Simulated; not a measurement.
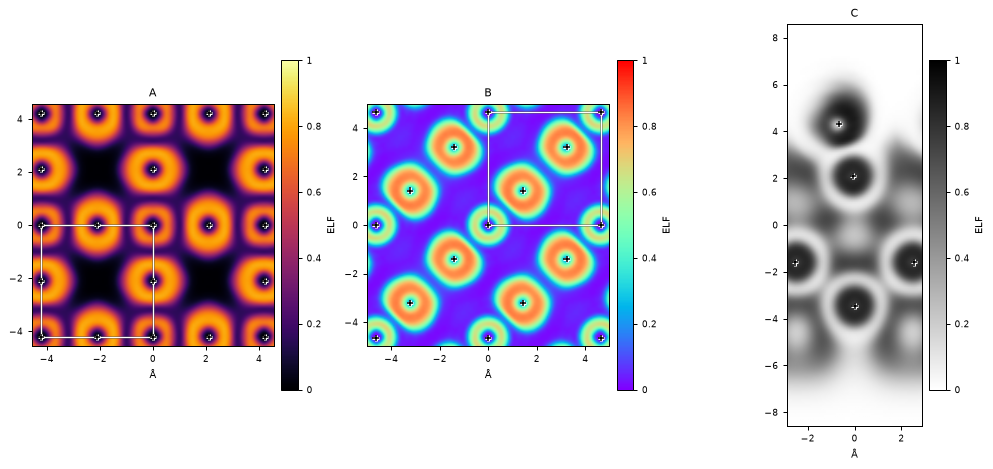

The electron localisation function of 3 systems, each on a plane through atoms (crosses mark nuclei in the plane).

Level of theory: DFT PBE, scalar-relativistic, plane waves, PAW.

System 1: W$_{3}$N$_{4}$, the (100) plane of the conventional cell. Space group Pm-3m.

System 2: TiO$_{2}$, the (001) plane of the conventional cell. Space group P4₂/mnm; computed without spin polarisation.

System 3: Hf$_{12}$H$_{2}$O (slab), the (100) plane of the calculation cell, a cut from vacuum to vacuum. Relaxed with some atoms or directions held in place (force components of up to 0.7 eV/Å remain).

```yaml
crystal:
  lattice:
    - [6.40855, 0.00000, 0.00000]
    - [0.00000, 5.06860, 0.00000]
    - [0.00000, 0.00000, 24.47496]
  atoms:
    - { symbol: Hf, position: [0.50000, 0.75000, 0.32686] }
    - { symbol: Hf, position: [0.00000, 0.75000, 0.32686] }
    - { symbol: Hf, position: [0.75000, 0.25000, 0.36466] }
    - { symbol: Hf, position: [0.25000, 0.25000, 0.36466] }
    - { symbol: Hf, position: [0.75000, 0.75000, 0.44025] }
    - { symbol: Hf, position: [0.25000, 0.75000, 0.44025] }
    - { symbol: Hf, position: [0.00021, 0.25025, 0.47758] }
    - { symbol: Hf, position: [0.49933, 0.25095, 0.47780] }
    - { symbol: Hf, position: [0.00604, 0.74634, 0.55135] }
    - { symbol: Hf, position: [0.49586, 0.74754, 0.55003] }
    - { symbol: Hf, position: [0.24676, 0.23392, 0.59097] }
    - { symbol: Hf, position: [0.75281, 0.24893, 0.58302] }
    - { symbol: O, position: [0.25300, 0.11588, 0.68209] }
    - { symbol: H, position: [0.35018, 0.96523, 0.67846] }
    - { symbol: H, position: [0.11444, 0.03152, 0.68457] }
```

**Match each panel to its system.**

Panel A is system 1, W$_{3}$N$_{4}$: the plane holds W and N. W–N (2.11 Å): the ELF peaks at about 0.80 in the valence shell of N, 0.6 Å from its nucleus, and is about 0.20 at the midpoint. Panel B is system 2, TiO$_{2}$: the plane holds Ti and O. Ti–O (2.00 Å): the ELF peaks at about 0.85 in the valence shell of O, 0.6 Å from its nucleus, and is about 0.20 at the midpoint: no shared electron pair shows on this line. Panel C is system 3, Hf$_{12}$H$_{2}$O: the plane holds Hf and O. Hf–O (2.31 Å): the ELF peaks at about 0.90 in the valence shell of O, 0.7 Å from its nucleus, and drops to about 0.10 between the two atoms (no localised pair shows between them).

Wall times: PBE cell relaxation (2 runs, 6 to 7 atoms), 14 to 44 s each on 1 to 2 threads; PBE relaxation (15 atoms), 30 min on 4 threads. They ran on various Arm Neoverse and Intel Xeon processors. Launch command of the longest: `dft run input.yaml --threads 4 --pin off --max-ram 10240MiB --backend cpu --events-out ev --progress --plain --runs-dir out`. Each time covers all that its run computed. The hosts were shared, and the program was a development build.
